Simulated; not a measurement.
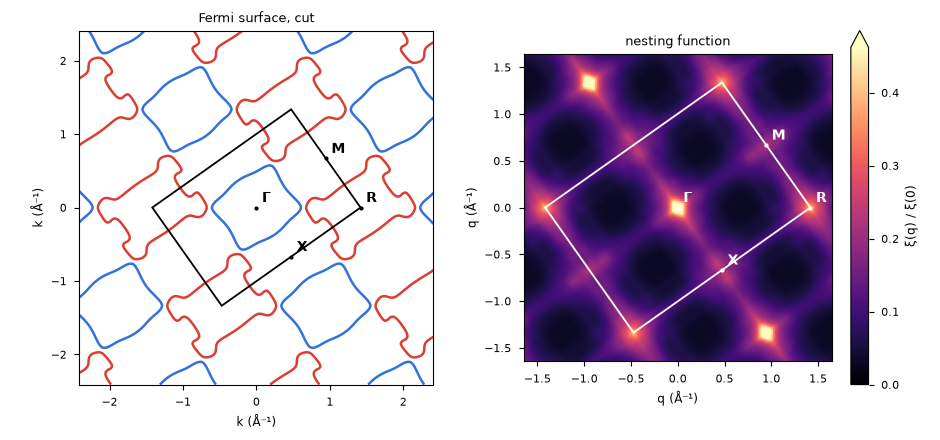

ThTe in space group Pm-3m: a cut of the Fermi surface and the nesting function ξ(q) = Σ δ(ε_k) δ(ε_k+q) over all sheets (each δ a Gaussian as wide as the level changes between mesh points, at least 0.03 eV; heights depend on it), both in the plane through Γ, R and M.

Theory: DFT PBE, spin-orbit coupling, plane waves, PAW; levels and slopes on a dense k mesh at the converged density. Non-magnetic. With an inversion centre and no moment every band is doubly degenerate; a pair is shown and named once. The levels come from a k mesh of 28×28×28 points. Cell and positions as given, without relaxation.

### Where is the strongest nesting away from q = 0?

The highest maximum lies at R, at q = (−0.50, −0.50, −0.50) in units of the primitive reciprocal vectors. It reaches 0.42 of the value at q = 0, against a mean of 0.10. A peak of ξ alone doesn't prove an instability there.

Necks and pockets thinner than about two mesh steps aren't resolved, so separate pockets may in truth be joined.

Run time: the run behind this (2 atoms in its input) took 2 min (wall time) on one thread of AMD EPYC 9R45 (Zen 5). Launch command: `dft run input.yaml --threads 1 --pin off --max-ram 3072MiB --backend cpu --events-out ev --progress --plain --runs-dir out`. The host was shared, so the time is rough. The program was a development build.
